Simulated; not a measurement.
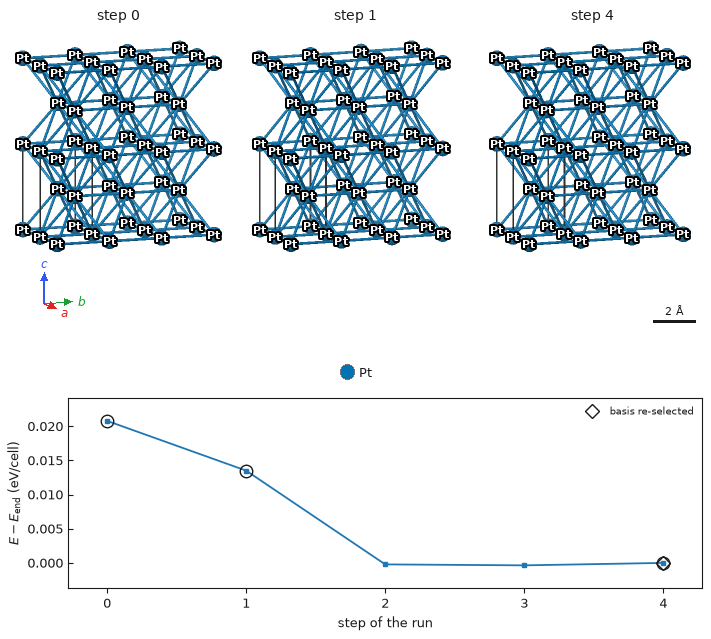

Frames of a relaxation of crystalline Pt (set up in I4/mmm), marked on the history of the run. Style: ball-and-stick. Shown: the reduced cell, repeated 2 × 3 × 2 with one cell outlined, slightly off an axis. Lengths and directions refer to the drawn axes.

Case: film's bulk on the substrate's plane, third vector and atoms relaxed.

Computed with DFT r2SCAN, scalar-relativistic, plane waves, PAW.

The input:
```yaml
crystal:
  lattice:
    - [4.1772297069, 0.0, 0.0]
    - [0.0, 4.1772297069, 0.0]
    - [-2.0886148535, 0.0, 1.8367440195]
  atoms:
    - { symbol: Pt, position: [0.0, 0.0, 0.0] }
    - { symbol: Pt, position: [0.5, 0.5, 0.0] }
basis:
  ecutwfc: 500
kpoints:
  mp_grid: { grid: [8, 8, 19] }
hamiltonian:
  xc: r2scan
scf:
  occupations: { method: gaussian, width: 0.1 }
output:
  forces: true
  stress: true
  eigenvalues: true
relax:
  adjacent_minimum: "off"
  f_tol: 0.01
  max_steps: 50
  cell: { fix: [a, b, gamma], stress_tol: 0.1 }
```

Command:
```bash
dft run input.yaml --threads 8 --pin off --max-ram 20480MiB --backend cpu --events-out ev --progress --plain --runs-dir out
```

> What happens along the run?

Over 3 accepted moves (4 points after the start) the energy falls by 20.8 meV per cell of the calculation. All forces vanish by symmetry, so only the cell relaxes. The pressure goes from −10.06 to −3.40 GPa. The SCF was repeated once at an unchanged geometry on a basis and grid sized afresh for the cell, which shifted the energy by 0.4 meV per cell of the calculation at most. The atoms keep their places relative to the cell (all moves are under 0.005 Å). The drawn cell changes as follows: a 2.781 → 2.749 Å (−1.1 %), b 2.781 → 2.748 Å (−1.2 %), c unchanged at 4.177 Å, γ 97.3° → 98.9°; the volume changes by −2.7 %. Near-neighbour distances that change, for instance: Pt1–Pt1 2.781 → 2.749 Å. The space group stays I4/mmm (No. 139). The run took 22 s on 8 threads of Intel(R) Xeon(R) Processor @ 2.70GHz, on a shared host, peak memory 0.76 GiB. Energy changes below include the shifts from bases selected anew. From step 0 to 1: volume −4.9 %, energy −7.3 meV per cell of the calculation. From step 1 to 4: volume +2.3 %, energy −13.5 meV per cell of the calculation.

```json
{"step": "0", "E − E(0), meV/atom": "0.00", "pressure, GPa": "-10.06", "volume, Å³/atom": "16.025", "note": ""}
{"step": "1", "E − E(0), meV/atom": "-3.64", "pressure, GPa": "2.77", "volume, Å³/atom": "15.244", "note": ""}
{"step": "2", "E − E(0), meV/atom": "-10.50", "pressure, GPa": "-3.88", "volume, Å³/atom": "15.618", "note": ""}
{"step": "3", "E − E(0), meV/atom": "-10.57", "pressure, GPa": "-3.39", "volume, Å³/atom": "15.589", "note": ""}
{"step": "4", "E − E(0), meV/atom": "-10.40", "pressure, GPa": "-3.40", "volume, Å³/atom": "15.589", "note": "same geometry, new basis"}
```
